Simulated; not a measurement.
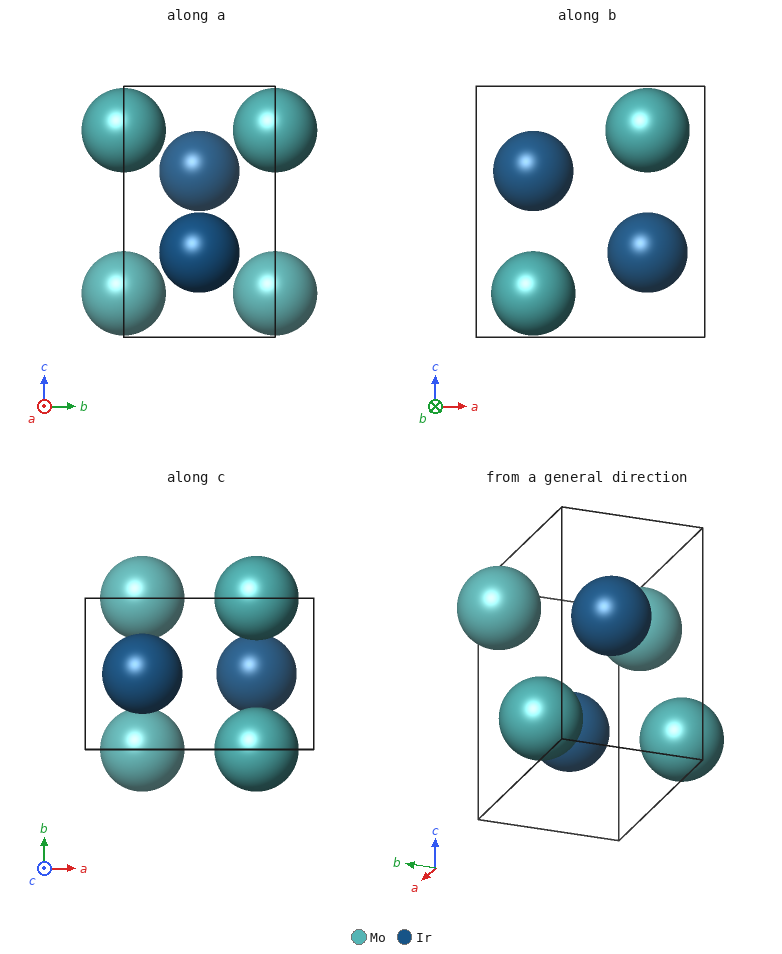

Drawn in the spheres-only manner and seen along the a axis, along the b axis, along the c axis and from a general direction. Atoms at the boundary of the conventional unit cell (the box) are drawn once for each face, edge or corner they touch.

Q: Find the formula by counting the atoms in the cell.

A: MoIr. The cell holds 2 Mo, 2 Ir, counting shared atoms by their share.

Q: Which of the Bravais lattices applies?

A: Primitive orthorhombic.

Q: What space-group symmetry does the structure have?

A: Pmma (No. 51), with Mo on 2e and Ir on 2f.

Provenance: a structure as deposited in the Crystallography Open Database. The cell was then strained or its atoms displaced on purpose. A calculation with the program used it as input.

At this level of theory the cell isn't at rest (stretched, at -8 GPa and force components up to 1.3 eV/Å), so its distances can differ from those at equilibrium, the more so the softer the solid.

The PBE single point behind this (4 atoms in its input) took 27 s of wall time on one thread (processor not recorded). The program was a development build.
